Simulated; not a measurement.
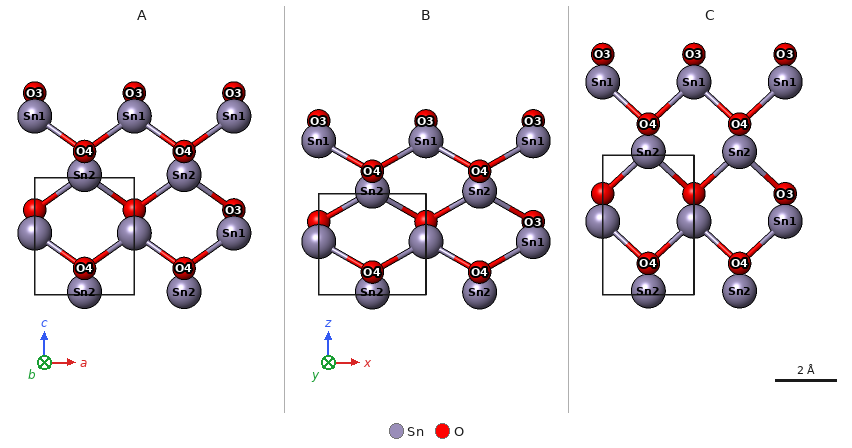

Energy scan for a crystal of SnO (Pmn2_1), in which the ratio of the cell's length along z to its lengths across, counted as 1 for the reference, is changed at fixed volume (a c/a path), with the atoms kept at their fractional coordinates. x, y and z are the Cartesian axes of the input. A ball-and-stick model of the cell of the calculation, repeated 2 × 2 × 2 with one cell outlined, seen along the b axis.

Theory: DFT PBEsol, scalar-relativistic, plane waves, PAW. Set-up: plane-wave cutoff 420 eV; k-point mesh 10 × 6 × 8; occupations gaussian; smearing width 0.05 eV; no spin polarisation. Energies (free energies at the smearing named) are counted from the relaxed crystal.

Q: Order these geometries by energy, lowest first.

A: Lowest first: A (the relative ratio 1.00, 0.0 meV/atom), B (the relative ratio 0.80, 63.4 meV/atom), C (the relative ratio 1.30, 79.8 meV/atom). Over the whole scan: of the computed points the lowest is at the relative ratio 1.00, 0.0 meV/atom. The distortion keeps the space group Pmn2_1. At the relative ratio 1.30 the cell of the drawing goes a 3.316 → 3.038 Å, b 5.705 → 5.227 Å, c 3.894 → 4.638 Å.

Run times: 9 of the runs behind this (PBEsol single point; inputs of 4 atoms) took 13 to 15 s of wall time each (median 13 s), on one thread (processor not recorded). The program was a development build.
